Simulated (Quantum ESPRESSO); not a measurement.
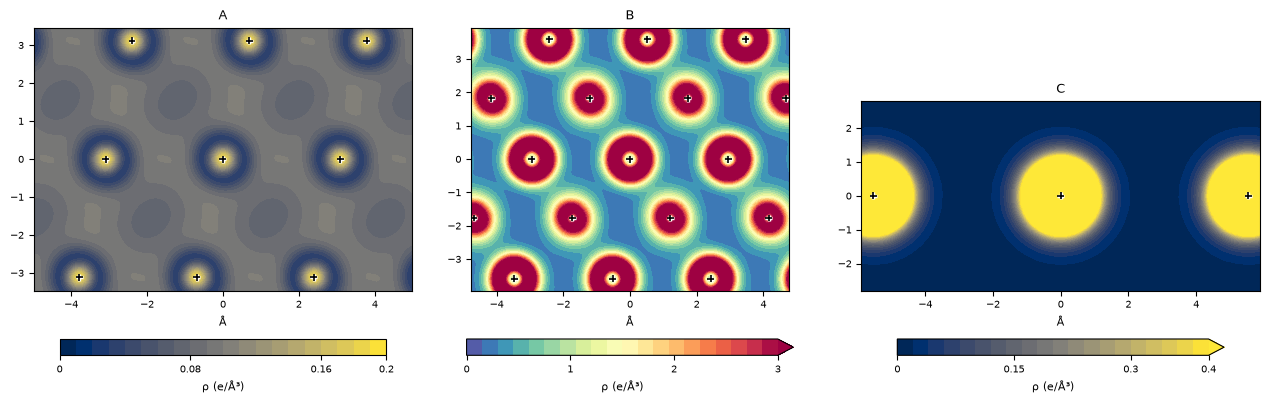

The valence pseudo-density of 3 systems, each on a plane through atoms (crosses mark nuclei in the plane).

The calculation used Kohn-Sham DFT of a periodic cell, PBE, SSSP 1.3 efficiency PBE in Quantum ESPRESSO 7.5.

System 1: HfN, the (001) plane of the conventional cell. Space group P1; not relaxed (largest force 1.1 eV/Å); computed pressure about 13 GPa in this cell.

System 2: Mg, the (110) plane of the conventional cell. Space group P-1; a cell that goes back to a database of computed crystals (as listed there, or changed since), not necessarily the ambient phase; computed pressure about 3 GPa in this cell.

```yaml
crystal:
  lattice:
    - [-0.02587, -0.14254, 2.95597]
    - [1.89136, 1.86553, 1.38593]
    - [-1.96832, 1.91662, 1.41421]
  atoms:
    - { symbol: Mg, position: [0.00000, 0.00000, 0.00000] }
```

System 3: Cs, the (101̄) plane of the conventional cell. Space group P-1; a cell that goes back to a database of computed crystals (as listed there, or changed since), not necessarily the ambient phase.

```yaml
crystal:
  lattice:
    - [-3.94380, 3.79956, -0.03935]
    - [-0.09208, -3.85228, -3.97455]
    - [-0.02781, -3.86672, 3.98898]
  atoms:
    - { symbol: Cs, position: [0.00000, 0.00000, 0.00000] }
```

Question: Which map belongs to which system?

Answer: Panel A is system 2, Mg: the plane holds Mg. Mg–Mg (3.09 Å): ρ at the midpoint is about 0.1 e/Å³. Panel B is system 1, HfN: the plane holds Hf and N. Hf–N (2.14 Å): ρ is about 0.62 e/Å³ halfway. Panel C is system 3, Cs: the plane holds Cs. Cs–Cs (5.54 Å): ρ at the midpoint is about 0.01 e/Å³.

Time and hardware: 3 timed runs behind this took 44 s to 4 min of wall time each, on one thread of various Intel Xeon processors. The hosts were shared with other jobs, which can slow a run.
